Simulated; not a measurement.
## MnInO3: single-point calculation (part 2 of 2)

The same run, continued: MnInO3 (10 atoms in the cell); DFT, PBEsol, plane waves, PAW, spin-polarised; cutoff 420 eV, 12×12×4 k-mesh, Gaussian smearing of 0.1 eV, collinear spins. The structure derives from a Materials Project entry. Some settings of this run were made unusual or wrong on purpose.

Geometry of the input (Å; fractional positions):
```
3.3607  0.0000  0.0000
-1.6804  2.9105  0.0000
0.0000  0.0000  11.7268
Mn 0.6667  0.3333  0.2500
Mn 0.3333  0.6667  0.7500
In 0.0000  0.0000  0.5000
In 0.0000  0.0000  0.0000
O  0.6667  0.3333  0.4130
O  0.3333  0.6667  0.5870
O  0.3333  0.6667  0.9130
O  0.6667  0.3333  0.0870
O  0.0000  0.0000  0.2500
O  0.0000  0.0000  0.7500
```

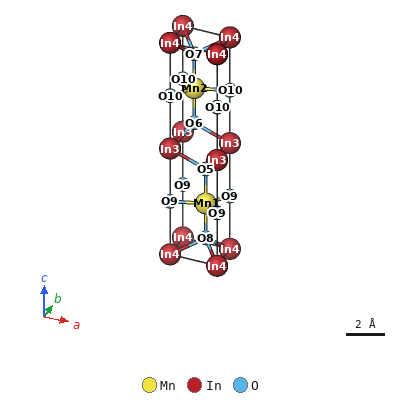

Fig. 1: The structure as given in the input (ball-and-stick view of the cell of the calculation, seen slightly off an axis; atoms are numbered from 1 in the order of the input). An atom can appear more than once, as a periodic image.

## Log, continued
```
SCF iter   1: F=—  HF=-22154.781691 eV  |F-HF|=—  |Δ(HF+E_count)|=         —  Δρ=8.00e-2 (↑8.00e-2 ↓3.43e-2)  dr2=1.13e1  dr2_m=1.30e0  M=7.498 μB ∫|m|=7.667 μB  β_m=0.30  ethr=3.10e-3  ⟨swp⟩=5.9  Hψ=23324  notcnv=0  defer=79
Mixer restart at iter 1: flushing history
preconditioner: auto → Kerker (q_TF=auto, 2.630 Å⁻¹)  [metal: Δε(μ)=0.023 eV  Ē_g=13.391 eV  σ=0.100 eV  W_gap=0.13  n_scr=38 (ndim 8)  ℏωp=30.2 eV  f_vac=0.000  D(μ)=1.12/eV (n_scr^D=4)]
spin=Collinear: Kerker preconditioning applied to the charge; magnetization (m = ρ↑ − ρ↓) channel mixes plain (no charge-response kernel on spin).
SCF iter   2: F=—  HF=-22154.961972 eV  |F-HF|=—  |Δ(HF+E_count)|=   1.80e-1  Δρ=4.51e-2 (↑4.51e-2 ↓2.38e-2)  dr2=4.48e0  dr2_m=4.96e-1  M=7.491 μB ∫|m|=7.645 μB  β_m=0.48  ethr=3.10e-3  ⟨swp⟩=2.7  Hψ=13149  notcnv=0  defer=659
SCF iter   3: F=—  HF=-22154.751444 eV  |F-HF|=—  |Δ(HF+E_count)|=   2.11e-1  Δρ=1.29e-2 (↑1.29e-2 ↓1.15e-2)  dr2=1.15e0  dr2_m=2.01e-2  M=7.473 μB ∫|m|=7.619 μB  β_m=0.59  ethr=3.10e-3  ⟨swp⟩=2.7  Hψ=11645  notcnv=0  defer=650
SCF iter   4: F=—  HF=-22154.497372 eV  |F-HF|=—  |Δ(HF+E_count)|=   2.54e-1  Δρ=6.82e-3 (↑6.82e-3 ↓4.34e-3)  dr2=2.38e-1  dr2_m=5.56e-3  M=7.475 μB ∫|m|=7.614 μB  β_m=0.80  ethr=1.25e-3  ⟨swp⟩=2.3  Hψ=9377  notcnv=0  defer=633
SCF iter   5: F=—  HF=-22154.501088 eV  |F-HF|=—  |Δ(HF+E_count)|=   3.72e-3  Δρ=3.08e-3 (↑2.84e-3 ↓3.08e-3)  dr2=3.32e-2  dr2_m=5.36e-4  M=7.487 μB ∫|m|=7.621 μB  β_m=0.85  ethr=2.59e-4  ⟨swp⟩=2.4  Hψ=10396  notcnv=0  defer=633
SCF iter   6: F=—  HF=-22154.503302 eV  |F-HF|=—  |Δ(HF+E_count)|=   2.21e-3  Δρ=1.64e-3 (↑1.62e-3 ↓1.64e-3)  dr2=1.28e-2  dr2_m=9.56e-4  M=7.498 μB ∫|m|=7.637 μB  β_m=0.87  ethr=3.61e-5  ⟨swp⟩=2.0  Hψ=12319  notcnv=0  defer=618
SCF iter   7: F=—  HF=-22154.502110 eV  |F-HF|=—  |Δ(HF+E_count)|=   1.19e-3  Δρ=9.63e-4 (↑9.63e-4 ↓7.64e-4)  dr2=3.17e-3  dr2_m=3.20e-5  M=7.497 μB ∫|m|=7.636 μB  β_m=0.84  ethr=1.39e-5  ⟨swp⟩=2.0  Hψ=9487  notcnv=0  defer=618
SCF iter   8: F=—  HF=-22154.501746 eV  |F-HF|=—  |Δ(HF+E_count)|=   3.64e-4  Δρ=3.81e-4 (↑2.39e-4 ↓3.81e-4)  dr2=7.05e-4  dr2_m=1.64e-5  M=7.498 μB ∫|m|=7.637 μB  β_m=0.92  ethr=3.45e-6  ⟨swp⟩=2.1  Hψ=9375  notcnv=0  defer=618
SCF iter   9: F=—  HF=-22154.501681 eV  |F-HF|=—  |Δ(HF+E_count)|=   6.50e-5  Δρ=8.76e-5 (↑8.76e-5 ↓8.54e-5)  dr2=5.95e-5  dr2_m=9.61e-7  M=7.500 μB ∫|m|=7.638 μB  β_m=0.96  ethr=7.66e-7  ⟨swp⟩=2.1  Hψ=8926  notcnv=0  defer=618
SCF iter  10: F=—  HF=-22154.501372 eV  |F-HF|=—  |Δ(HF+E_count)|=   3.09e-4  Δρ=4.21e-5 (↑3.68e-5 ↓4.21e-5)  dr2=1.19e-5  dr2_m=4.94e-8  M=7.500 μB ∫|m|=7.638 μB  β_m=0.98  ethr=6.47e-8  ⟨swp⟩=2.0  Hψ=10548  notcnv=0  defer=618
SCF iter  11: F=—  HF=-22154.501376 eV  |F-HF|=—  |Δ(HF+E_count)|=   3.82e-6  Δρ=2.95e-5 (↑2.95e-5 ↓2.71e-5)  dr2=3.10e-6  dr2_m=9.59e-9  M=7.500 μB ∫|m|=7.638 μB  β_m=0.90  ethr=1.29e-8  ⟨swp⟩=2.5  Hψ=11399  notcnv=0  defer=618
SCF iter  12: F=—  HF=-22154.501376 eV  |F-HF|=—  |Δ(HF+E_count)|=   2.51e-7  Δρ=1.11e-5 (↑1.11e-5 ↓8.47e-6)  dr2=4.54e-7  dr2_m=4.61e-9  M=7.500 μB ∫|m|=7.638 μB  β_m=0.95  ethr=3.37e-9  ⟨swp⟩=2.0  Hψ=11560  notcnv=0  defer=618
SCF iter  13: F=—  HF=-22154.501377 eV  |F-HF|=—  |Δ(HF+E_count)|=   5.96e-8  Δρ=3.72e-6 (↑2.88e-6 ↓3.72e-6)  dr2=4.13e-8  dr2_m=5.92e-10  M=7.500 μB ∫|m|=7.638 μB  β_m=0.90  ethr=4.94e-10  ⟨swp⟩=2.4  Hψ=10655  notcnv=0  defer=618
SCF iter  14: F=—  HF=-22154.501377 eV  |F-HF|=—  |Δ(HF+E_count)|=   7.97e-9  Δρ=1.42e-6 (↑1.30e-6 ↓1.42e-6)  dr2=6.63e-9  dr2_m=7.22e-11  M=7.500 μB ∫|m|=7.638 μB  β_m=0.95  ethr=4.49e-11  ⟨swp⟩=2.5  Hψ=10560  notcnv=0  defer=618
SCF iter  15: F=—  HF=-22154.501377 eV  |F-HF|=—  |Δ(HF+E_count)|=  3.27e-10  Δρ=5.37e-7 (↑3.10e-7 ↓5.37e-7)  dr2=7.40e-10  dr2_m=3.21e-11  M=7.500 μB ∫|m|=7.638 μB  β_m=0.97  ethr=7.21e-12  ⟨swp⟩=2.4  Hψ=10367  notcnv=0  defer=618
SCF iter  16: F=—  HF=-22154.501377 eV  |F-HF|=—  |Δ(HF+E_count)|=  1.46e-11  Δρ=2.38e-7 (↑2.37e-7 ↓2.38e-7)  dr2=1.90e-10  dr2_m=1.64e-12  M=7.500 μB ∫|m|=7.638 μB  β_m=0.77  ethr=8.05e-13 (applied; sched 1.00e-12)  ⟨swp⟩=2.0  Hψ=10745  notcnv=0  defer=619
SCF iter  17: F=—  HF=-22154.501377 eV  |F-HF|=—  |Δ(HF+E_count)|=  3.64e-11  Δρ=5.10e-8 (↑4.41e-8 ↓5.10e-8)  dr2=9.31e-12  dr2_m=8.99e-14  M=7.500 μB ∫|m|=7.638 μB  β_m=0.88  ethr=2.07e-13 (applied; sched 1.00e-12)  ⟨swp⟩=2.0  Hψ=9728  notcnv=0  defer=620
SCF iter  18: F=—  HF=-22154.501377 eV  |F-HF|=—  |Δ(HF+E_count)|=  7.28e-12  Δρ=1.47e-8 (↑1.44e-8 ↓1.47e-8)  dr2=8.77e-13  dr2_m=3.53e-15  M=7.500 μB ∫|m|=7.638 μB  β_m=0.94  ethr=1.01e-14 (applied; sched 1.00e-12)  ⟨swp⟩=1.9  Hψ=8164  notcnv=0  defer=620
SCF iter  19: F=—  HF=-22154.501377 eV  |F-HF|=—  |Δ(HF+E_count)|=  1.46e-11  Δρ=6.86e-9 (↑6.86e-9 ↓4.44e-9)  dr2=1.79e-13  dr2_m=2.45e-15  M=7.500 μB ∫|m|=7.638 μB  β_m=0.92  ethr=9.53e-16 (applied; sched 1.00e-12)  ⟨swp⟩=2.5  Hψ=11245  notcnv=0  defer=620
SCF iter  20: F=—  HF=-22154.501377 eV  |F-HF|=—  |Δ(HF+E_count)|=  7.28e-12  Δρ=1.26e-9 (↑1.25e-9 ↓1.26e-9)  dr2=1.76e-14  dr2_m=1.82e-16  M=7.500 μB ∫|m|=7.638 μB  β_m=0.96  ethr=1.94e-16 (applied; sched 1.00e-12)  ⟨swp⟩=2.4  Hψ=11470  notcnv=0  defer=620
SCF iter  21: F=—  HF=-22154.501377 eV  |F-HF|=—  |Δ(HF+E_count)|=    0.00e0  Δρ=5.58e-10 (↑5.58e-10 ↓4.01e-10)  dr2=1.73e-15  dr2_m=5.41e-17  M=7.500 μB ∫|m|=7.638 μB  β_m=0.90  ethr=1.91e-17 (applied; sched 1.00e-12)  ⟨swp⟩=2.0  Hψ=8928  notcnv=0  defer=620
SCF iter  22: F=—  HF=-22154.501377 eV  |F-HF|=—  |Δ(HF+E_count)|=   1.80e-9  Δρ=1.43e-8 (↑1.43e-8 ↓1.21e-8)  dr2=2.68e-13  dr2_m=1.35e-14  M=7.500 μB ∫|m|=7.638 μB  β_m=0.90  ethr=1.88e-18 (applied; sched 1.00e-12)  ⟨swp⟩=4.0  Hψ=22363  notcnv=0  defer=620
SCF iter  23: F=—  HF=-22154.501377 eV  |F-HF|=—  |Δ(HF+E_count)|=    0.00e0  Δρ=1.42e-8 (↑1.42e-8 ↓1.20e-8)  dr2=2.66e-13  dr2_m=1.33e-14  M=7.500 μB ∫|m|=7.638 μB  β_m=0.95  ethr=2.92e-16 (applied; sched 1.00e-12)  ⟨swp⟩=1.0  Hψ=6840  notcnv=0  defer=620
SCF iter  24: F=—  HF=-22154.501377 eV  |F-HF|=—  |Δ(HF+E_count)|=    0.00e0  Δρ=1.43e-8 (↑1.43e-8 ↓1.21e-8)  dr2=2.71e-13  dr2_m=1.34e-14  M=7.500 μB ∫|m|=7.638 μB  β_m=0.98  ethr=2.89e-16 (applied; sched 1.00e-12)  ⟨swp⟩=1.0  Hψ=6840  notcnv=0  defer=620
SCF iter  25: F=—  HF=-22154.501377 eV  |F-HF|=—  |Δ(HF+E_count)|=  3.64e-12  Δρ=1.61e-8 (↑1.61e-8 ↓1.36e-8)  dr2=3.29e-13  dr2_m=1.69e-14  M=7.500 μB ∫|m|=7.638 μB  β_m=0.63  ethr=2.95e-16 (applied; sched 1.00e-12)  ⟨swp⟩=1.0  Hψ=6840  notcnv=0  defer=620
SCF iter  26: F=—  HF=-22154.501377 eV  |F-HF|=—  |Δ(HF+E_count)|=  3.64e-12  Δρ=1.58e-8 (↑1.58e-8 ↓1.34e-8)  dr2=3.28e-13  dr2_m=1.65e-14  M=7.500 μB ∫|m|=7.638 μB  β_m=0.51  ethr=3.58e-16 (applied; sched 1.00e-12)  ⟨swp⟩=1.0  Hψ=6840  notcnv=0  defer=620
SCF iter  27: F=—  HF=-22154.501377 eV  |F-HF|=—  |Δ(HF+E_count)|=    0.00e0  Δρ=1.17e-8 (↑1.17e-8 ↓9.86e-9)  dr2=1.82e-13  dr2_m=8.67e-15  M=7.500 μB ∫|m|=7.638 μB  β_m=0.69  ethr=3.57e-16 (applied; sched 1.00e-12)  ⟨swp⟩=1.0  Hψ=6840  notcnv=0  defer=620
SCF iter  28: F=—  HF=-22154.501377 eV  |F-HF|=—  |Δ(HF+E_count)|=  3.64e-12  Δρ=1.31e-8 (↑1.31e-8 ↓1.11e-8)  dr2=2.27e-13  dr2_m=1.11e-14  M=7.500 μB ∫|m|=7.638 μB  β_m=0.48  ethr=1.98e-16 (applied; sched 1.00e-12)  ⟨swp⟩=1.0  Hψ=6840  notcnv=0  defer=620
SCF iter  29: F=—  HF=-22154.501377 eV  |F-HF|=—  |Δ(HF+E_count)|=  3.64e-12  Δρ=1.11e-8 (↑1.11e-8 ↓9.38e-9)  dr2=1.67e-13  dr2_m=7.93e-15  M=7.500 μB ∫|m|=7.638 μB  β_m=0.29  ethr=2.47e-16 (applied; sched 1.00e-12)  ⟨swp⟩=1.0  Hψ=6840  notcnv=0  defer=620
SCF iter  30: F=—  HF=-22154.501377 eV  |F-HF|=—  |Δ(HF+E_count)|=  7.28e-12  Δρ=7.05e-10 (↑3.80e-10 ↓7.05e-10)  dr2=5.89e-16  dr2_m=8.01e-17  M=7.500 μB ∫|m|=7.638 μB  β_m=0.50  ethr=1.82e-16 (applied; sched 1.00e-12)  ⟨swp⟩=2.3  Hψ=9268  notcnv=0  defer=620
SCF iter  31: F=—  HF=-22154.501377 eV  |F-HF|=—  |Δ(HF+E_count)|=  3.64e-12  Δρ=3.48e-10 (↑2.02e-10 ↓3.48e-10)  dr2=9.29e-17  dr2_m=4.56e-17  M=7.500 μB ∫|m|=7.638 μB  β_m=0.70  ethr=9.19e-19 (applied; sched 1.00e-12)  ⟨swp⟩=2.1  Hψ=10914  notcnv=0  defer=620
SCF iter  32: F=—  HF=-22154.501377 eV  |F-HF|=—  |Δ(HF+E_count)|=    0.00e0  Δρ=2.32e-10 (↑1.39e-10 ↓2.32e-10)  dr2=1.47e-16  dr2_m=4.41e-18  M=7.500 μB ∫|m|=7.638 μB  β_m=0.68  ethr=9.19e-19 (applied; sched 1.00e-12)  ⟨swp⟩=1.0  Hψ=6840  notcnv=0  defer=620
SCF iter  33: F=-22154.501377 eV  HF=-22154.501377 eV  |F-HF|=7.28e-12  |Δ(HF+E_count)|=  3.64e-12  Δρ=5.72e-11 (↑5.72e-11 ↓4.99e-11)  dr2=9.00e-18  dr2_m=1.00e-19  M=7.500 μB ∫|m|=7.638 μB  ethr=1.00e-12  ⟨swp⟩=7.9  Hψ=22041  notcnv=0
SCF 1 converged in 33 iterations: F = -22154.501377 eV  dr2 = 9.00e-18
  greatest PAW one-centre occupation: 1.002 electrons in one spin orbital (limit 2), on the Mn atom at site 1 (counted from 0), in its partial waves of l = 1
```

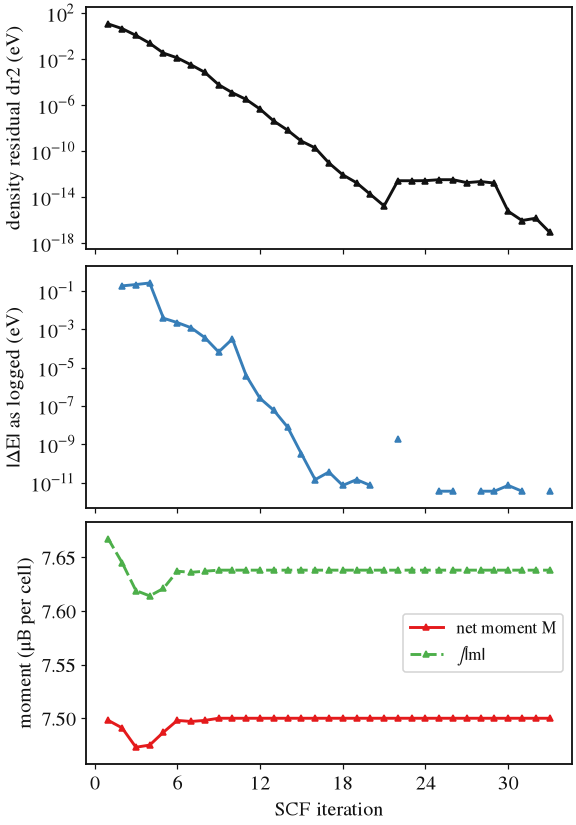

Fig. 2: Convergence of the self-consistent field: density residual dr2, size of the energy change and magnetic moment against the SCF iteration. The residual comes down, with one marked jump up, by a factor of about 150, at step 22. The net moment stays at 7.5 μB per cell.

```
SCF converged after 33 iterations
Magnetization: 7.5004 μB (49.7502 up, 42.2498 down)
Absolute magnetization: 7.6481 μB (∫|ρ↑−ρ↓|, with the PAW one-centre terms)
Spin contamination: 0.0730 ħ² per cell (⟨S²⟩ above its minimum at these occupations)
Per-site moments (μB) at R_I (Å): [(2.979660241717643, 0.7882890000894617), (2.9796602417176428, 0.7882890000894615), (0.012612588793271557, 0.9043702836600275), (0.012612588793271633, 0.9043702836600275), (0.01729117804687069, 0.7882890000894617), (0.017291178046870217, 0.7882890000894615), (0.01729117804687053, 0.7882890000894619), (0.017291178046870522, 0.7882890000894618), (0.0850111952611404, 0.8003829203194217), (0.08501119526113977, 0.8003829203194218)]
Free energy (F): -22154.501377 eV
Harris-Foulkes:  -22154.501377 eV  (|F-HF|=7.28e-12)
Internal energy: -22154.496491 eV  (E = F + TS)
E sigma→0 (E₀):  -22154.498934 eV
Entropy (-TS):   -0.004885 eV (-0.489 meV/atom)
Fermi energy:    11.919799 eV
--- Per-component energies (eV) ---
  E_band       = -552.162594
  E_kinetic    = 2138.056008
  E_local      = -8237.853357  (includes V_loc(G=0)·N_el)
  E_nonlocal   = 1526.473969
  E_hartree    = 3246.610250
  E_xc         = -1083.526160
  E_vxc        = -1043.572812  (∫ρ·V_xc dr)
  E_paw        = -11633.720453  (= ΣΔE_a)
  E_vpaw       = -1428.501344  (= ΣTr[D̂ρ^β])
  E_aug_tail   = 0.014444  (compensation charges beyond the density's cutoff)
  E_ewald      = -8111.574025
  E_core_change = 1.022833  (= ΣΔE_core)
  E_smearing   = -0.004885  (= −TS)
  E_closure    = 0.000000  (closes the sum)
  Σ components = -22154.501377   (vs F -22154.501377, Δ=0.00e0)
--- Forces (eV/Å), atoms counted from 1 ---
  atom   1  Mn    -0.00000000    -0.00000000     0.00000000
  atom   2  Mn     0.00000000     0.00000000    -0.00000000
  atom   3  In     0.00000000    -0.00000000     0.00000000
  atom   4  In    -0.00000000    -0.00000000    -0.00000000
  atom   5  O     -0.00000000     0.00000000    -0.00004556
  atom   6  O     -0.00000000    -0.00000000     0.00004556
  atom   7  O      0.00000000    -0.00000000    -0.00004556
  atom   8  O     -0.00000000     0.00000000     0.00004556
  atom   9  O      0.00000000     0.00000000    -0.00000000
  atom  10  O     -0.00000000    -0.00000000     0.00000000
  max |Σ_I F_I| component: 2.04e-17 eV/Å
--- Stress (GPa, compression-positive) ---
       -0.001408      -0.000000       0.000000
       -0.000000      -0.001408       0.000000
        0.000000       0.000000       0.000677
  P = ⅓ Tr σ = -0.0007 GPa (-0.007 kbar)
--- Band table (eV; the first three rows and the last of 114) ---
  k-point 0 ↑: bands = ["-70.0207", "-70.0207", "-39.0425", "-39.0425", "-38.7768", "-38.7768", "-38.7768", "-38.7768", "-8.8337", "-8.4833", "-8.0881", "-7.3765", "-7.2284", "-6.9033", "-3.2699", "-3.2699", "-3.2686", "-3.2686", "-3.0796", "-3.0393", "-2.8626", "-2.8626", "-2.8620", "-2.8620", "4.0571", "5.0872", "5.0872", "5.1030", "5.1030", "5.1142", "5.8706", "6.3109", "6.9510", "6.9510", "7.3632", "7.3632", "7.5111", "7.7260", "7.7260", "8.3355", "8.3355", "8.9854", "9.6959", "9.6959", "9.9172", "9.9172", "10.7202", "11.0323", "11.8587", "12.5564", "12.5564", "12.5577", "12.5577", "13.3140", "15.0998", "15.9142", "17.3526", "17.4477", "21.0819", "21.0819"]
  k-point 1 ↑: bands = ["-70.0207", "-70.0207", "-39.0425", "-39.0425", "-38.7768", "-38.7768", "-38.7768", "-38.7768", "-8.8007", "-8.5723", "-7.9693", "-7.5247", "-7.1186", "-6.9279", "-3.2697", "-3.2697", "-3.2688", "-3.2688", "-3.0736", "-3.0452", "-2.8625", "-2.8625", "-2.8621", "-2.8621", "4.1571", "4.8404", "5.0894", "5.0894", "5.1008", "5.1008", "6.0749", "6.3084", "6.9894", "6.9894", "7.2546", "7.2546", "7.6533", "7.8592", "7.8592", "8.2624", "8.2624", "8.6657", "9.7344", "9.7344", "9.8896", "9.8896", "10.9028", "11.0487", "11.9919", "12.5565", "12.5565", "12.5577", "12.5577", "13.0235", "15.2929", "15.8402", "17.3617", "17.4288", "21.0860", "21.0860"]
  k-point 2 ↑: bands = ["-70.0207", "-70.0207", "-39.0425", "-39.0425", "-38.7768", "-38.7768", "-38.7768", "-38.7768", "-8.7067", "-8.7067", "-7.7491", "-7.7491", "-7.0011", "-7.0011", "-3.2692", "-3.2692", "-3.2692", "-3.2692", "-3.0594", "-3.0594", "-2.8623", "-2.8623", "-2.8623", "-2.8623", "4.4398", "4.4398", "5.0949", "5.0949", "5.0949", "5.0949", "6.2618", "6.2618", "7.0980", "7.0980", "7.0980", "7.0980", "8.0793", "8.0793", "8.0793", "8.0793", "8.0888", "8.0888", "9.8172", "9.8172", "9.8172", "9.8172", "11.0506", "11.0506", "12.4480", "12.4480", "12.5570", "12.5570", "12.5570", "12.5570", "15.6170", "15.6170", "17.3903", "17.3903", "21.0972", "21.0972"]
  k-point 56 ↓: bands = ["-66.2352", "-66.2352", "-35.5244", "-35.5244", "-35.0150", "-35.0150", "-35.0035", "-35.0035", "-7.8283", "-7.8283", "-7.6534", "-7.6534", "-6.9329", "-6.9329", "-2.9507", "-2.9507", "-2.9507", "-2.9507", "-2.8245", "-2.8245", "-2.4512", "-2.4512", "-2.3989", "-2.3989", "3.9065", "3.9065", "5.0077", "5.0077", "5.3655", "5.3655", "6.1521", "6.1521", "6.2288", "6.2288", "6.7731", "6.7731", "7.3246", "7.3246", "8.4495", "8.4495", "8.8133", "8.8133", "11.6007", "11.6007", "12.4800", "12.4800", "13.2879", "13.2879", "13.3630", "13.3630", "14.7482", "14.7482", "16.0548", "16.0548", "19.2678", "19.2678", "19.3832", "19.3832", "19.7651", "19.7651"]
```

## What the run reported

- outcome: converged
- space group (tolerance 0.01 Å): P6₃/mmc (194)
- electrons treated: 92
- free energy: −22154.5014 eV
- Fermi energy: 11.920 eV
- gap on the k-point mesh: none (metallic)
- net moment of the cell: 7.50 μB
- integrated absolute moment: 7.65 μB
- pressure: 0.00 GPa
- largest force (length of the vector): under 0.001 eV/Å
- wall time: 2.9 min
- peak memory: 0.78 GiB

## Remarks

This input holds a deliberate fault: an extremely tight threshold (`scf.convergence.dr2_threshold`). The threshold was met all the same, at the cost of more iterations.

Hardware: one thread of Arm Neoverse V1. The host was shared, and the program was a development build.
